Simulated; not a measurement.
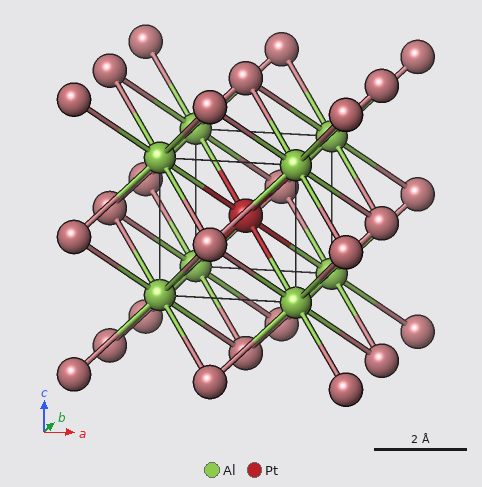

Shown here is a ball-and-stick view of the crystal, taken slightly off an axis. One conventional unit cell is framed, with atoms on its boundary repeated. Every bond is drawn to its end, so some atoms lie outside the box, in fainter colours. Cell: a = 3.07 Å, b = 3.07 Å, c = 3.07 Å, α = 90.00°, β = 90.00°, γ = 90.00°.

The cell started as a structure listed in the Materials Project. Earlier steps of the study may have refined or changed the cell and positions. It was run through an electronic-structure code as a DFT input.

### Describe the arrangement of the atoms.

The compound is AlPt. It is primitive cubic, space group Pm-3m (No. 221). Structure type: caesium chloride (CsCl, B2) type. Cell content 1 Al, 1 Pt; Z = 1. Each Al has eight Pt in a cubic arrangement at about 2.7 Å. Each Pt is bonded to eight Al in a cubic arrangement at about 2.7 Å. The bonds build a three-dimensional framework.

Results below were computed with an electronic-structure code, DFT r2SCAN, scalar-relativistic, plane waves, PAW; the settings were E_cut = 500 eV, a 14×14×14 grid in reciprocal space, Gaussian smearing of 0.1 eV, no spin polarisation.

### What is the band gap, if any?

A metal: bands cross the Fermi level.

### Predict the Bader charges.

Al +2.17 e; Pt -2.17 e.

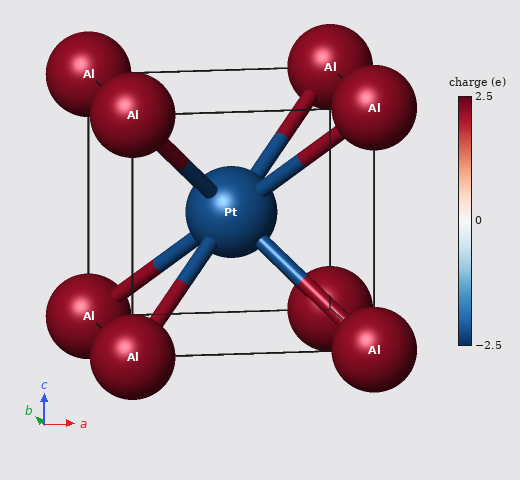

The atoms coloured by those charges. The run's cell of 2 atoms is drawn.

### Is this the optimised geometry for these settings?

Yes. All forces vanish to within 0.01 eV/Å. The pressure is 0.0 GPa, close to zero.

Run time: the r2SCAN single point behind this (2 atoms in its input) needed 30 s of wall time on one thread of Arm Neoverse V1. The command was `dft run input.yaml --threads 1 --pin off --max-ram 2560MiB --backend cpu --events-out ev --progress --plain --runs-dir out`. The host was shared, so the time is rough. The program was a development build.
